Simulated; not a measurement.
Cell and atoms:

```
In Ga N
1.0
     5.80411    0.00000    0.00000
     0.00000    3.49063    0.00000
     0.00000    0.00000   11.36560
In Ga N
6 2 8
Direct
  0.00000 0.00000 0.25048
  0.66667 0.00000 0.99123
  0.66667 0.00000 0.50990
  0.50000 0.50000 0.25048
  0.16667 0.50000 0.99123
  0.16667 0.50000 0.50990
  0.00000 0.00000 0.75340
  0.50000 0.50000 0.75340
  0.00000 0.00000 0.92517
  0.00000 0.00000 0.44223
  0.66667 0.00000 0.70375
  0.66667 0.00000 0.18303
  0.50000 0.50000 0.92517
  0.50000 0.50000 0.44223
  0.16667 0.50000 0.70375
  0.16667 0.50000 0.18303
```

What does this file describe?

Answer. The solid is In₃GaN₄. Its lattice is base-centred monoclinic, its space group Cm (No. 8). Cell content 6 In, 2 Ga, 8 N; Z = 2. The polyhedra are GaN4 tetrahedra and InN4 tetrahedra; they share corners. Each In atom has four N in a tetrahedral arrangement at 2.08 to 2.20 Å around it. The neighbours of Ga are four N in a distorted tetrahedral arrangement at 1.95 to 2.07 Å. The numbers of neighbours within bonding distance are N 4. The bonds build a three-dimensional framework.

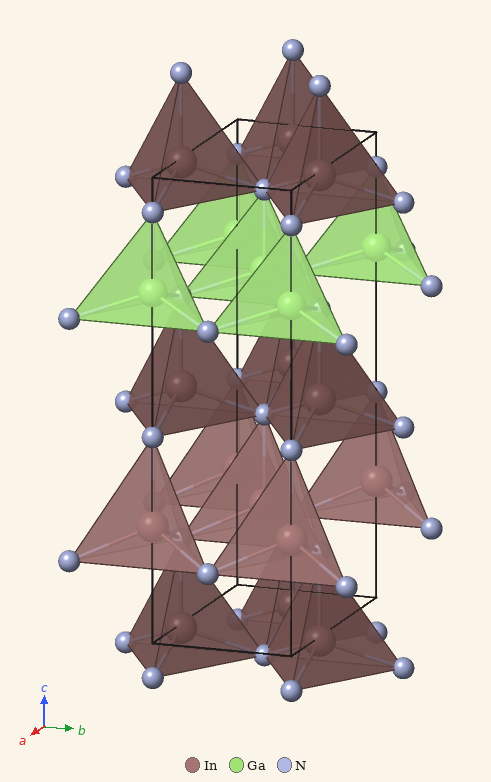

We look at a polyhedral model of the crystal slightly off an axis. The frame is the conventional unit cell; atoms at its boundary are shown with their periodic copies. A few atoms beyond the faces are included. Colours: indium brown, gallium green, nitrogen light blue.

The model was built from a structure listed in the Materials Project. The cell was then strained or its atoms displaced on purpose. The program was used for an electronic-structure calculation on it.

At this level of theory the cell isn't at rest (compressed, at 6 GPa), so its distances can differ from those at equilibrium, the more so the softer the solid.

Cost: the PBE single point behind this (8 atoms in its input) took 36 s of wall time on 2 threads of Intel Xeon Platinum 8259CL (Skylake/Cascade Lake), with a peak memory of 0.87 GiB. The command was `dft run input.yaml --threads 2 --pin off --max-ram 5120MiB --backend cpu --events-out ev --progress --plain --runs-dir out`. The host was shared with other jobs. The program was a development build.
